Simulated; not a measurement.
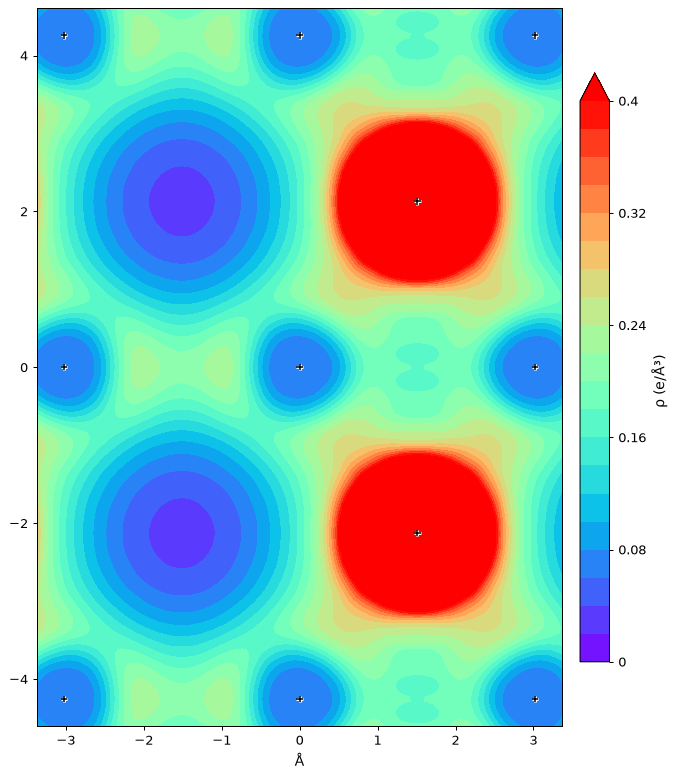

The valence pseudo-density on a plane through atoms (crosses mark nuclei in the plane).

Method: DFT PBEsol, scalar-relativistic, plane waves, PAW.

Candidates:
A. Ti₃C₂, a = 3.04 Å, b = 3.04 Å, c = 14.98 Å, α = 90.00°, β = 90.00°, γ = 120.00°. Space group P6₃/mmc; a cell that goes back to a database of computed crystals (as listed there, or changed since), not necessarily the ambient phase; computed without spin polarisation.
B. Al₂Cu, a = 5.46 Å, b = 6.05 Å, c = 3.65 Å, α = 90.00°, β = 128.83°, γ = 90.00°. Space group C2/m; a cell that goes back to a database of computed crystals (as listed there, or changed since), not necessarily the ambient phase; not relaxed (largest force 0.9 eV/Å); computed without spin polarisation.

Q: Which system is this?

A: Candidate B: Al₂Cu on the (101̄) plane of the conventional cell, which holds Al and Cu. Al–Cu (2.61 Å): the density is about 0.28 e/Å³ at the midpoint.

Wall times: PBEsol single point (3 atoms), 27 s on one thread of AMD EPYC 9R45 (Zen 5); PBEsol cell relaxation (10 atoms), 75 s on 2 threads of Arm Neoverse V2. This isn't a like-for-like benchmark. The hosts were shared, so the times are rough. The program was a development build.
